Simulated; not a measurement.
System: a slab cut from ZrRh (slab content Zr₄Rh₄), space group Pm-3m (No. 221).

Structure:
```xyz
2
Lattice="3.2938 0.0000 0.0000 0.0000 3.2938 0.0000 0.0000 0.0000 3.2938" Properties=species:S:1:pos:R:3 pbc="T T T"
Zr    1.6469    1.6469    1.6469
Rh    0.0000    0.0000    0.0000
```

Input of one of the runs behind the figure:
```
crystal:
  lattice:
    - [3.2937596703, 0.0, 0.0]
    - [0.0, 3.2937596703, 0.0]
    - [0.0, 0.0, 26.528158846]
  atoms:
    - { symbol: Zr, position: [0.5, 0.5, 0.2827184519] }
    - { symbol: Rh, position: [0.0, 0.0, 0.3447988942] }
    - { symbol: Zr, position: [0.5, 0.5, 0.4068793365] }
    - { symbol: Rh, position: [0.0, 0.0, 0.4689597788] }
    - { symbol: Zr, position: [0.5, 0.5, 0.5310402212] }
    - { symbol: Rh, position: [0.0, 0.0, 0.5931206635] }
    - { symbol: Zr, position: [0.5, 0.5, 0.6552011058] }
    - { symbol: Rh, position: [0.0, 0.0, 0.7172815481] }
basis:
  ecutwfc: 420
kpoints:
  mp_grid: { grid: [11, 11, 1] }
hamiltonian:
  xc: pbe
scf:
  occupations: { method: gaussian, width: 0.1 }
output:
  forces: true
  eigenvalues: true
relax:
  adjacent_minimum: "off"
  f_tol: 0.02
  max_steps: 60
efield:
  axis: 3
  dipole_correction: true
```

Computed with an electronic-structure code: spacing and rumpling of the atomic planes of a slab cut from the relaxed bulk cell along the Miller plane (conventional indices), bottom to top, after all atoms relax, plane waves with PAW datasets, Γ-centred k mesh. Level: PBE, no spin polarisation.

- space group in which the indices count: 221
- Miller index h: 1
- Miller index k: 0
- Miller index l: 0
- top plane: Rh
- bottom plane: Zr
- planes: 8
- surface cell: (1, 1)
- slab thickness as cut: 11.53 Å
- vacuum: 15 Å
- surface area: 10.85 Å²
- surface a: 3.294 Å
- surface b: 3.294 Å
- surface angle: 90 °
- slab atoms: 8
- wave cutoff: 420 eV
- k mesh: 11×11×1
- occupations: Gaussian
- smearing width: 0.1 eV
- boundary: dipole corrected

Predict the spacing change of each pair of planes. The cases: 1–2; 2–3; 3–4; 4–5; 5–6; 6–7; 7–8.

The least value, −0.370 Å, is that of 7–8, and the largest, 0.087 Å, that of 6–7. In rising order: 7–8 (−0.370), 1–2 (−0.204), 4–5 (−0.067), 5–6 (−0.010), 3–4 (0.049), 2–3 (0.073), 6–7 (0.087), in Å. The spacing to next, in Å, is 1.443 for 1–2, 1.720 for 2–3, 1.696 for 3–4, 1.580 for 4–5, 1.637 for 5–6, 1.734 for 6–7 and 1.277 for 7–8. The content of the two planes is Zr and Rh for 1–2, Rh and Zr for 2–3, Zr and Rh for 3–4, Rh and Zr for 4–5, Zr and Rh for 5–6, Rh and Zr for 6–7 and Zr and Rh for 7–8.

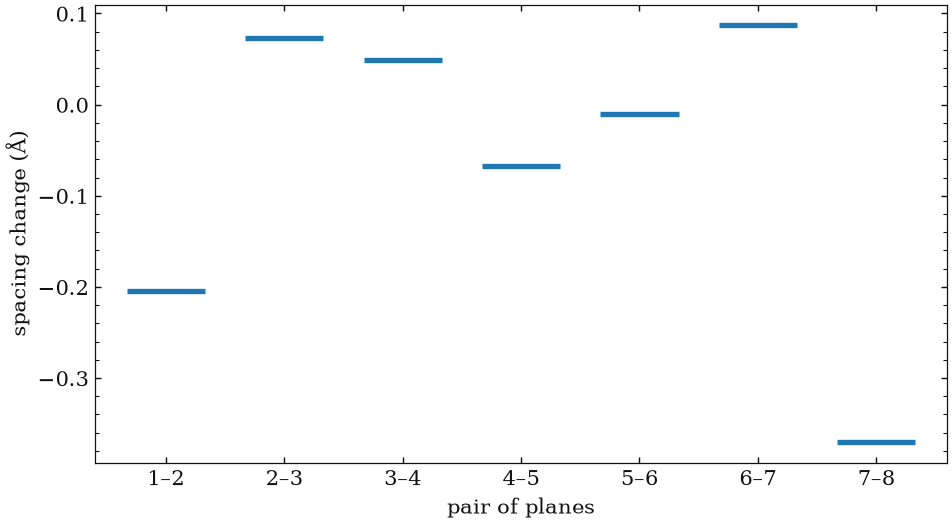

Caveats: the vacuum may be too thin.

Wall-clock times: PBE cell relaxation (2 atoms), 12 s; PBE single point (2 runs, 2 to 8 atoms), 2.3 to 26 s each; PBE relaxation (8 atoms), 3 min. They ran on one thread of Intel Xeon Platinum 8488C (Sapphire Rapids), where recorded. This isn't a like-for-like benchmark. Some hosts were shared with other jobs. The program was a development build.
